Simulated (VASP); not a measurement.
System: CsLuS₂, space group R-3m, 4 atoms in the primitive cell. The cell is scaled at fixed shape and fractional positions. At 27.15 Å³/atom, a = 3.961 Å, c = 23.973 Å (hexagonal axes). VASP 6.6.1; PBE, VASP PAW PBE potentials, release 64 (Lu, Cs_sv, S), no spin polarisation, no spin-orbit coupling, 8×8×8 k mesh, 520 eV cutoff, Fermi-Dirac smearing of 0.05 eV.

At 27.15 Å³/atom the lowest conduction levels at the points plotted lie 1.96 eV (F), 2.73 eV (L), 2.75 eV (Γ) and 3.12 eV (Z) above the valence top at Γ.

> How does each level move from 26.04 Å³/atom to 27.70 Å³/atom?

F rises by 0.16 eV, L rises by 0.08 eV, Γ falls by 0.04 eV and Z stays within 0.01 eV. Straight lines against ln V have slopes of +2.6 eV at F, +1.3 eV at L, −0.6 eV at Γ and 0.0 eV at Z. The lowest is the one at F, over the whole range, so among these points the gap stays indirect.

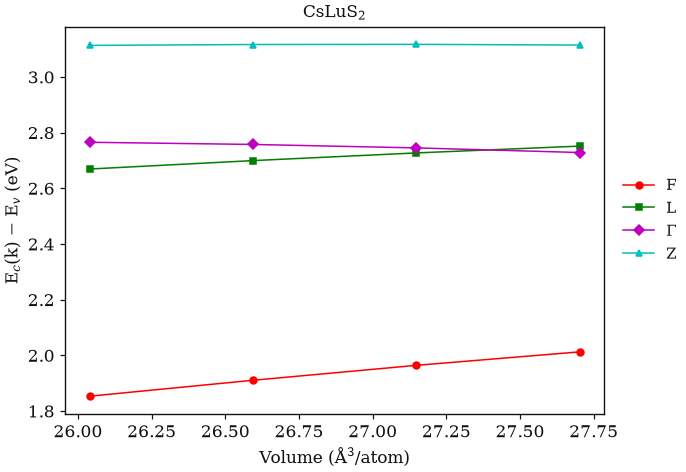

Lowest conduction level at each named k point, counted from the valence-band top at Γ. In reduced coordinates of the cell that was run, F is (0.5, 0.5, 0), L is (0.5, 0, 0) and Z is (0.5, 0.5, 0.5).

```
       volume  F (eV)  L (eV)  Γ (eV)  Z (eV)  pressure (GPa)
26.04 Å³/atom    1.85    2.67    2.77    3.11             5.1
26.59 Å³/atom    1.91    2.70    2.76    3.12             3.7
27.15 Å³/atom    1.96    2.73    2.75    3.12             2.4
27.70 Å³/atom    2.01    2.75    2.73    3.11             1.2
```

Spin-orbit coupling is left out, which matters for Lu. LDA, GGA and most meta-GGA functionals understate gaps. Semilocal functionals put the filled 4f levels of Lu too high. The cell comes from a database of computed structures, and whether it is the stable form of this composition wasn't checked.

Wall-clock times with 4 atoms in the input: PBE single point, 11 min; PBE equation of state (3 runs), 11 to 13 min each. They ran on one MPI rank of AMD EPYC 9R45 (Zen 5). Launch command: `mpirun -np 1 vasp_std > vasp.out`. The times give a sense of scale, and aren't a controlled comparison. The hosts were shared with other jobs, which can slow a run.
